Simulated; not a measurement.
A periodic structure is given below.

```xyz
8
Lattice="5.4442 0.0000 0.0000 0.0000 5.4442 0.0000 0.0000 0.0000 5.4442" Properties=species:S:1:pos:R:3 pbc="T T T"
Si    1.3704    1.2818    1.4403
Si    2.6717    2.6717    0.0093
Si    4.0925    4.0039    1.4403
Si    5.3938    5.3938    0.0093
Si    4.0925    1.2818    4.1624
Si    5.3938    2.6717    2.7314
Si    1.3704    4.0039    4.1624
Si    2.6717    5.3938    2.7314
```

### Interpret the file: composition, symmetry and coordination.

The element is silicon. Strictly the space group is P-1 (No. 2, within 0.01 Å). It is a distorted form of a face-centred cubic structure, space group Fd-3m (No. 227) within 0.25 Å: diamond. The cell holds eight atoms. The coordination shell of Si holds four Si in a distorted tetrahedral arrangement at 2.27 to 2.42 Å. The bonds build a three-dimensional framework.

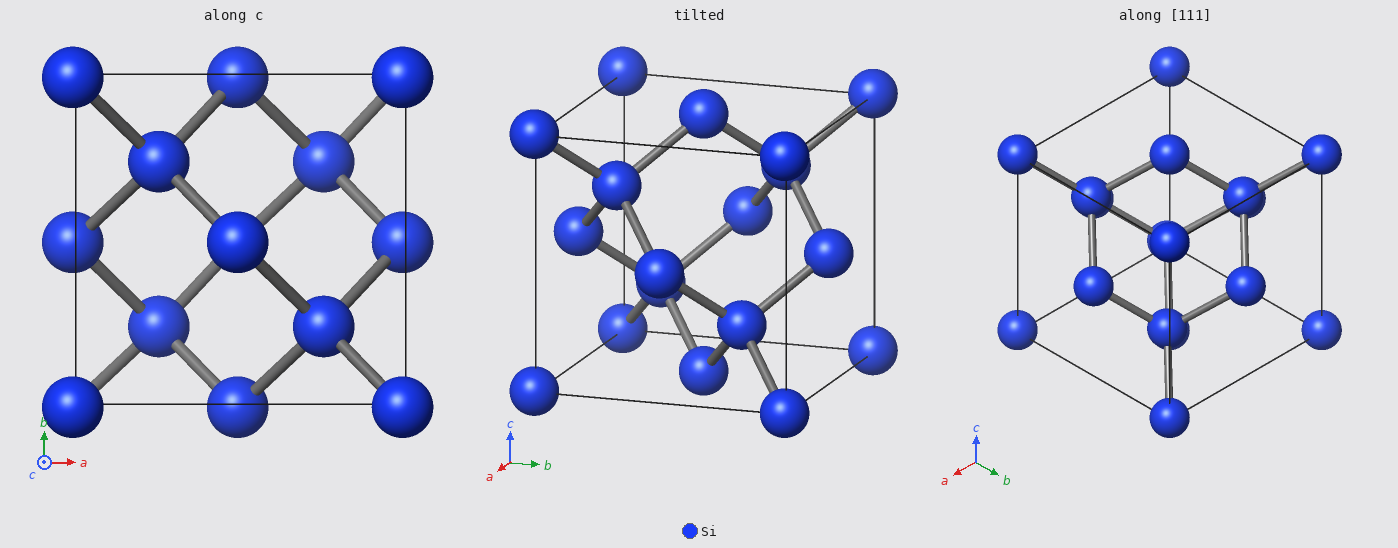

The figure gives a ball-and-stick picture of the atoms, viewed along the c axis, slightly off an axis and along [111]. The drawn cell (a repeat of the simulation cell) is outlined; an atom on or near a face, edge or corner is repeated at each equivalent position.

The cell started as a measured structure from the Crystallography Open Database. The cell was then strained or its atoms displaced on purpose. It went into a calculation with the program.

At this level of theory the run's own cell isn't at rest (force components up to 1.5 eV/Å), so its distances can differ from those at equilibrium, the more so the softer the solid.

Run time: the r2SCAN single point behind this (2 atoms in its input) took 2.6 s of wall time on 2 threads of AMD EPYC 9R45 (Zen 5), with a peak memory of 0.56 GiB. The command was `dft run input.yaml --threads 2 --pin off --max-ram 5120MiB --backend cpu --events-out ev --progress --plain --runs-dir out`. The host was shared, and the program was a development build.
